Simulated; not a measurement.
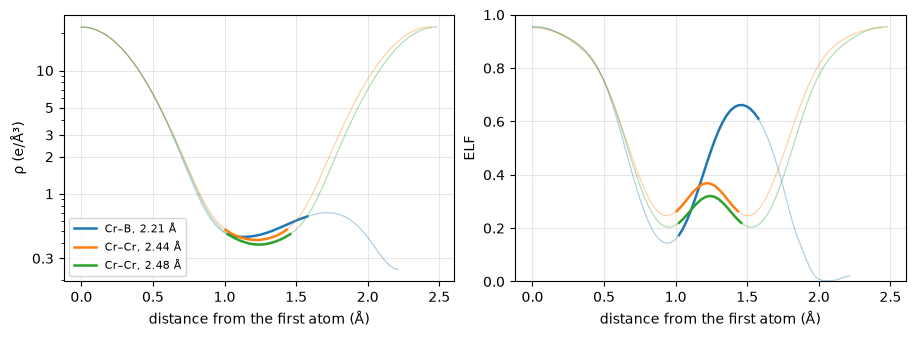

Cr2B. Valence charge density (pseudo) and ELF along straight lines between neighbouring atoms. Thin, pale parts lie inside the atomic spheres.

Space group I4/mcm; changed on purpose from its base cell (volume × 1.03, shape and atoms relaxed); computed pressure about −8 GPa in this cell; computed without spin polarisation.

Theory: DFT PBE, scalar-relativistic, plane waves, PAW.

In a PAW calculation such maps are meaningful between the atoms, not at the nuclei.

```xyz
12
Lattice="5.1850 0.0000 0.0000 0.0000 5.1850 0.0000 0.0000 0.0000 4.3181" Properties=species:S:1:pos:R:3 pbc="T T T"
Cr    0.8633    3.4558    0.0000
Cr    3.4558    0.8633    2.1591
Cr    1.7292    0.8633    0.0000
Cr    4.3217    3.4558    2.1591
Cr    4.3217    1.7292    0.0000
Cr    1.7292    4.3217    2.1591
Cr    0.8633    1.7292    2.1591
Cr    3.4558    4.3217    0.0000
B     0.0000    0.0000    1.0795
B     2.5925    2.5925    3.2386
B     0.0000    0.0000    3.2386
B     2.5925    2.5925    1.0795
```

Q: What can be read from the curves?

A: Cr–B (2.21 Å): ρ at the midpoint is about 0.45 e/Å³; the ELF peaks at about 0.65 in the valence shell of B, 0.7 Å from its nucleus, and is about 0.25 at the midpoint.
Cr–Cr (2.44 Å): ρ at the midpoint is about 0.42 e/Å³; the ELF is about 0.35 at the midpoint.
Cr–Cr (2.48 Å): the density is about 0.39 e/Å³ at the midpoint; the ELF is about 0.30 at the midpoint.

Timing: the PBE fixed-volume relaxation behind this (6 atoms in its input) took 33 s of wall time on 2 threads of Arm Neoverse V1, with a peak memory of 0.47 GiB. Command: `dft run input.yaml --threads 2 --pin off --max-ram 5120MiB --backend cpu --events-out ev --progress --plain --runs-dir out`. The host was shared with other jobs. The program was a development build.
